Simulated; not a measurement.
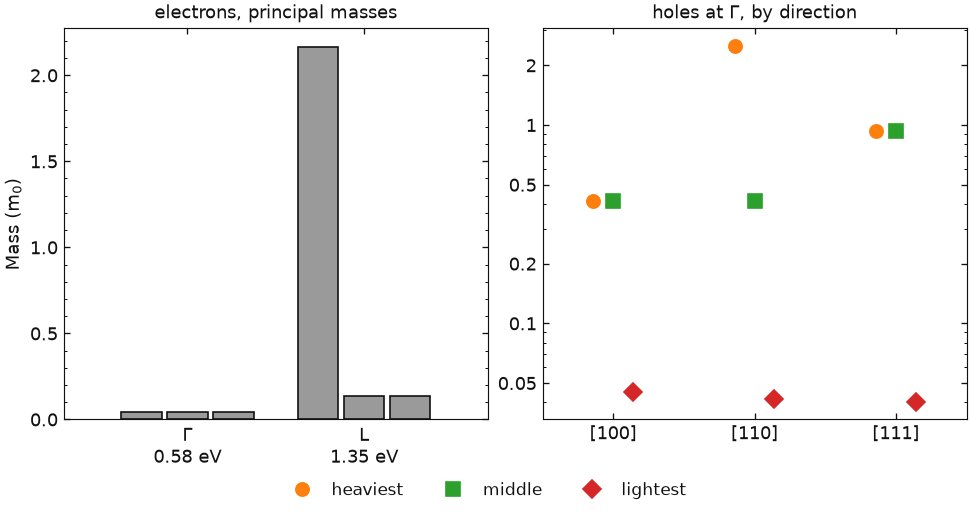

Effective masses at the band extrema of zincblende InP, space group F-43m (No. 216), 2 atoms in the primitive cell, in a cell relaxed beforehand (cubic a = 5.827 Å), in units of the free-electron mass, from finite differences of the levels. Left, the three principal masses of each conduction valley, with its energy above the valence top; right, the masses of the bands that meet at the valence top.

LDA, built-in PAW set, no spin polarisation, no spin-orbit coupling, 8×8×8 k mesh, 420 eV cutoff, fixed occupations.

**What are the masses of the lowest valley?**

It lies at Γ, 0.58 eV above the valence top, and is isotropic with m* = 0.0454.

**How do the hole masses depend on direction?**

Along [100] 0.412, 0.412 and 0.0452; along [110] 2.5, 0.411 and 0.0414; along [111] 0.929, 0.929 and 0.0403.

```
valley  energy (eV)  valleys      m1      m2      m3
     Γ         0.58        1  0.0454  0.0454  0.0454
     L         1.35        4    2.17   0.133   0.133
```

Spin-orbit coupling is left out, which matters for In. The PAW data sets were made with another functional. LDA, GGA and most meta-GGA functionals understate gaps. Without spin-orbit coupling the bands that meet at the top aren't the heavy and light holes of experiment. An understated gap makes light masses too light.

Time and hardware: the run behind this (2 atoms in its input) needed 4.5 s of wall time on one thread of Arm Neoverse V2, with a peak memory of 0.25 GiB. Launch command: `dft run input.yaml --threads 1 --pin off --max-ram 3072MiB --backend cpu --events-out ev --progress --plain --runs-dir out`. The host was shared with other jobs. The program was a development build.
